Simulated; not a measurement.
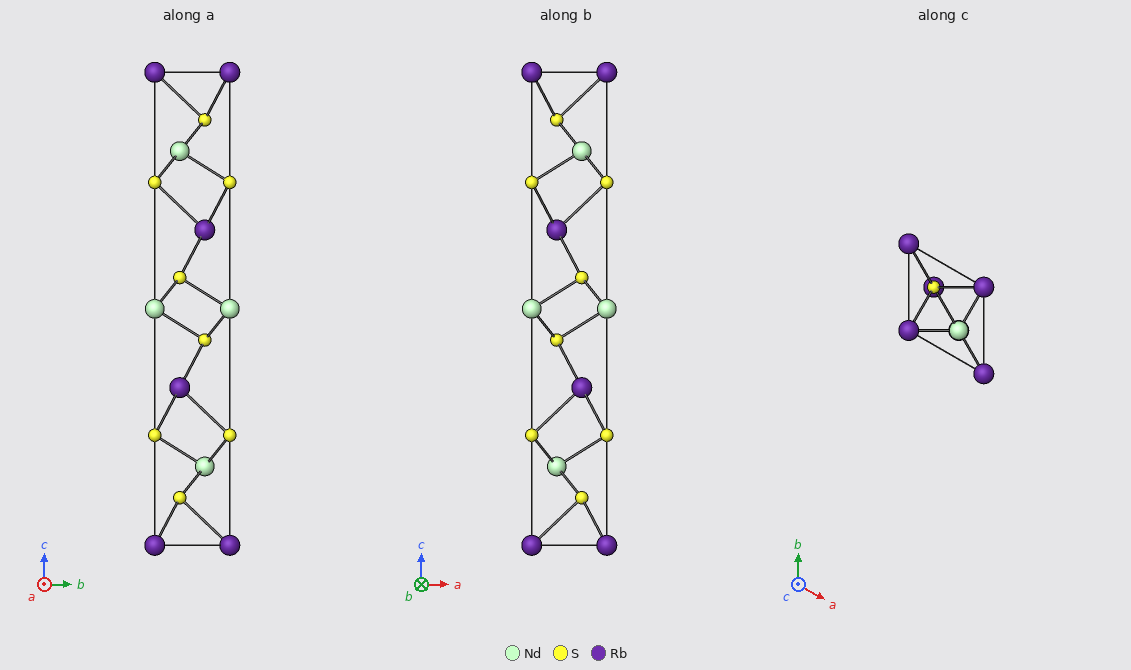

The figure gives a ball-and-stick picture of the atoms, viewed along the a axis, along the b axis and along the c axis. The parallelepiped is the conventional unit cell.

The cell measures a = 4.231 Å, b = 4.231 Å, c = 23.094 Å, α = 90.00°, β = 90.00°, γ = 120.00°.

The composition is RbNdS2.

> Lattice type?

Rhombohedral (trigonal R) lattice; the crystal system is trigonal.

> What is the Hermann-Mauguin symbol of the space group?

R-3m (No. 166), with Nd on 3b, S on 6c and Rb on 3a.

> What structure family is shown?

Α-NaFeO₂ type.

> What extended units do the bonds make?

With all bonds counted the structure is a three-dimensional framework. Leaving out the bonds to Rb, what remains is NdS2 layers parallel to (001).

Shown is a measured structure from the Crystallography Open Database, scaled to 102.6 % of the listed volume, as it stood before any relaxation. It went into a calculation with the program.

Time and hardware: the run behind this (8 atoms in its input) needed 4.4 min on one thread (processor not recorded). The program was a development build.
